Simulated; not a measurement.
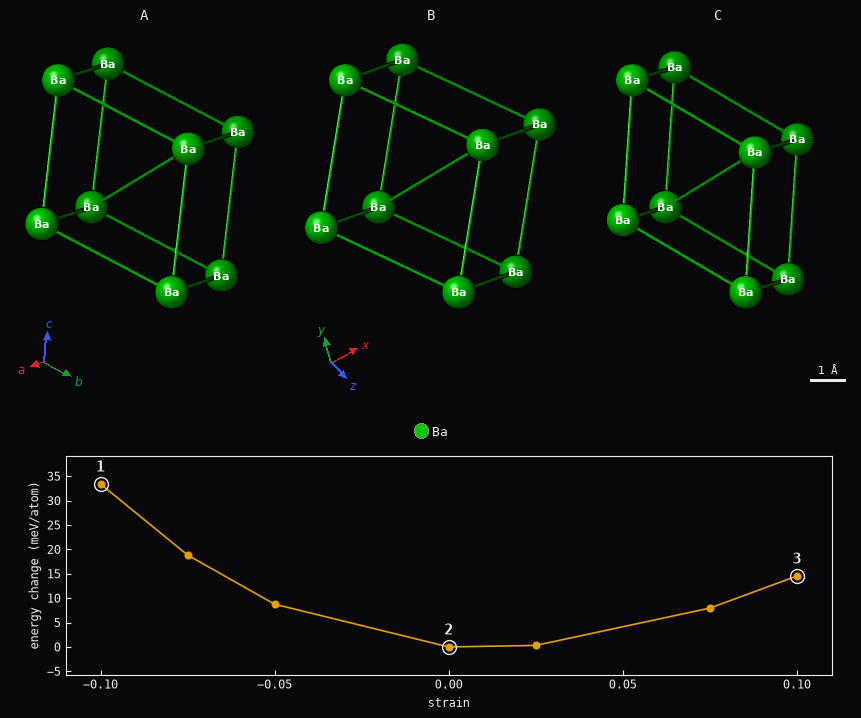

Energy scan for solid Ba (Im-3m), in which the cell is strained along x alone, with the atoms kept at their fractional coordinates. x, y and z are the Cartesian axes of the input. The frames are shuffled; the numbered points of the plot belong to them. The picture is a ball-and-stick view of the cell of the calculation, seen slightly off an axis.

The calculation used DFT PBE, scalar-relativistic, plane waves, PAW. (plane-wave cutoff 420 eV; k-point mesh 14 × 14 × 14; occupations gaussian; smearing width 0.15 eV; no spin polarisation). Energies (free energies at the smearing named) are counted from the cell as listed in its source, which wasn't relaxed.

Which frame belongs to which numbered point?

Point 1 is frame C (the strain −0.10, 33.4 meV/atom); 2 is frame A (the strain 0.00, 0.0 meV/atom); 3 is frame B (the strain 0.10, 14.5 meV/atom). The lowest computed point lies at the strain 0.00 (0.0 meV/atom). The end points stand at 33.4 meV/atom (−0.10) and 14.5 meV/atom (0.10). The distortion takes the space group from Im-3m to I4/mmm. At the strain −0.10 the cell of the drawing goes a 4.330 → 4.191 Å, b 4.330 → 4.191 Å, c 4.330 → 4.191 Å, α 109.5° → 115.1°, β 109.5° → 106.8°, γ 109.5° → 106.8°.

Timing: 7 of the runs behind this (PBE single point) needed 3.7 to 15 s of wall time each (median 12 s), on one thread of Arm Neoverse V2 (where recorded). Some hosts were shared, and the program was a development build.
